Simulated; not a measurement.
```
Cd Al O
1.0
     4.80860    2.77625   -4.37491
     0.00000   -5.55249   -4.37491
    -4.80860    2.77625   -4.37491
Cd Al O
1 15 24
Direct
  0.86627 0.36627 0.36627
  0.35216 0.35253 0.85345
  0.35345 0.85216 0.35253
  0.85253 0.85345 0.85216
  0.65007 0.15007 0.15007
  0.15327 0.14314 0.65261
  0.15261 0.65327 0.14314
  0.64314 0.65261 0.65327
  0.35128 0.85128 0.85128
  0.85081 0.85456 0.35449
  0.85449 0.35081 0.85456
  0.35456 0.35449 0.35081
  0.14741 0.64741 0.64741
  0.64570 0.65311 0.14507
  0.64507 0.14570 0.65311
  0.15311 0.14507 0.14570
  0.59554 0.75122 0.90086
  0.09491 0.74593 0.40206
  0.10044 0.25053 0.90646
  0.58333 0.23534 0.40775
  0.59311 0.90804 0.24447
  0.09758 0.89974 0.75294
  0.12917 0.40529 0.22788
  0.59483 0.40291 0.74375
  0.40086 0.09554 0.75122
  0.90775 0.08333 0.23534
  0.90206 0.59491 0.74593
  0.40646 0.60044 0.25053
  0.25122 0.90086 0.09554
  0.75053 0.90646 0.60044
  0.73534 0.40775 0.08333
  0.24593 0.40206 0.59491
  0.74447 0.09311 0.90804
  0.24375 0.09483 0.40291
  0.25294 0.59758 0.89974
  0.72788 0.62917 0.40529
  0.40804 0.24447 0.09311
  0.90529 0.22788 0.62917
  0.90291 0.74375 0.09483
  0.39974 0.75294 0.59758
```

Spin-polarised.

These are results of an electronic-structure code, DFT PBE, scalar-relativistic, plane waves, PAW, not measurements.

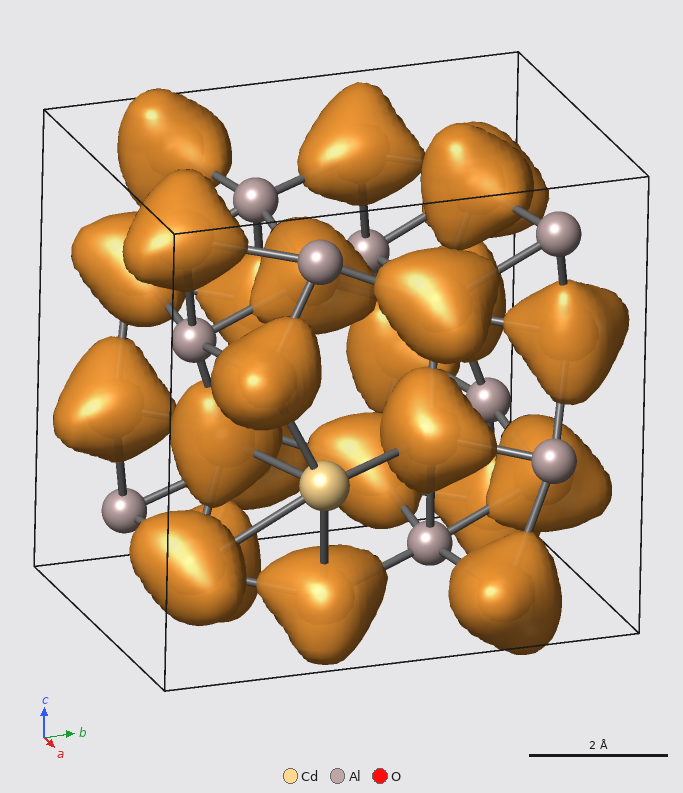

Al15CdO24 (cell with a defect). Isosurface of the electron localisation function at 0.75 (orange), seen slightly off an axis. Core shells and regions of very low density are left out. Sticks mark near contacts.

In a PAW calculation such maps are meaningful between the atoms, not at the nuclei.

> What do the ELF domains correspond to?

At this value the surface marks out 24 regions on O in which the atom's valence shell and bonds are merged, counted in one cell of 40 atoms. Any copies at cell faces, edges or corners count once. Profiles from the grid: Al–O (1.82 Å): the ELF peaks at about 0.85 in the valence shell of O, 0.7 Å from its nucleus, and is about 0.85 at the midpoint. Cd–O (2.06 Å): the ELF peaks at about 0.80 in the valence shell of O, 0.6 Å from its nucleus, and drops to about 0.15 between the two atoms; no shared electron pair shows on this line.

Time and hardware: the PBE relaxation behind this (40 atoms in its input) took 37 s (wall time) on 8 threads of Arm Neoverse V1, with a peak memory of 1.3 GiB. Launch command: `dft run input.yaml --threads 8 --pin off --max-ram 16384MiB --backend cpu --events-out ev --progress --plain --runs-dir out`. The host was shared, so the time is rough. The program was a development build.
